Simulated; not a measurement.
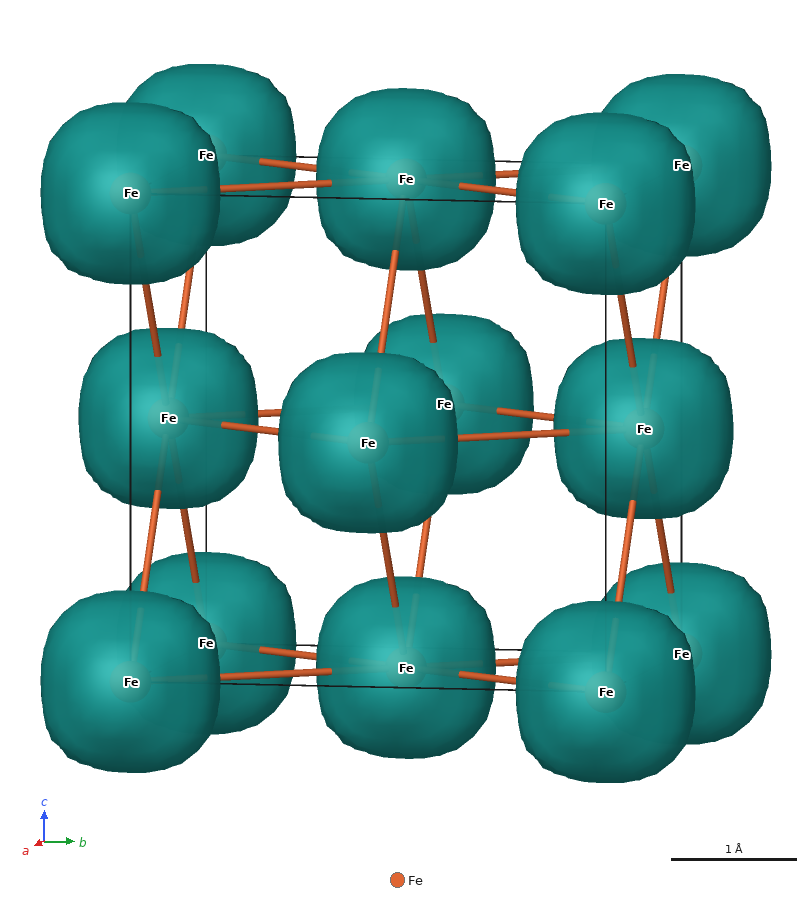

Figure. Fe. Isosurface of the magnetisation density (up minus down) at +0.3 e/Å³ (teal), seen slightly off an axis. Sticks mark near contacts.

Space group Fmmm; a cell that goes back to a database of computed crystals (as listed there, or changed since), not necessarily the ambient phase; spin-polarised.

The calculation used Kohn-Sham DFT of a periodic cell, PBE, built-in PAW.

Where is the spin, and how is it ordered?

The largest spin moments sit on Fe: +2.2 μB (×4) in one cell of 4 atoms: parallel main moments, as they must be, since the calculation's own cell holds one magnetic site. The cell of the calculation (1 atoms) carries 2.2 μB of net spin moment.

The PBE single point behind this took 5.3 s of wall time on 2 threads of Intel Xeon Platinum 8488C (Sapphire Rapids), with a peak memory of 0.44 GiB. The host was shared, so the time is rough. The program was a development build.
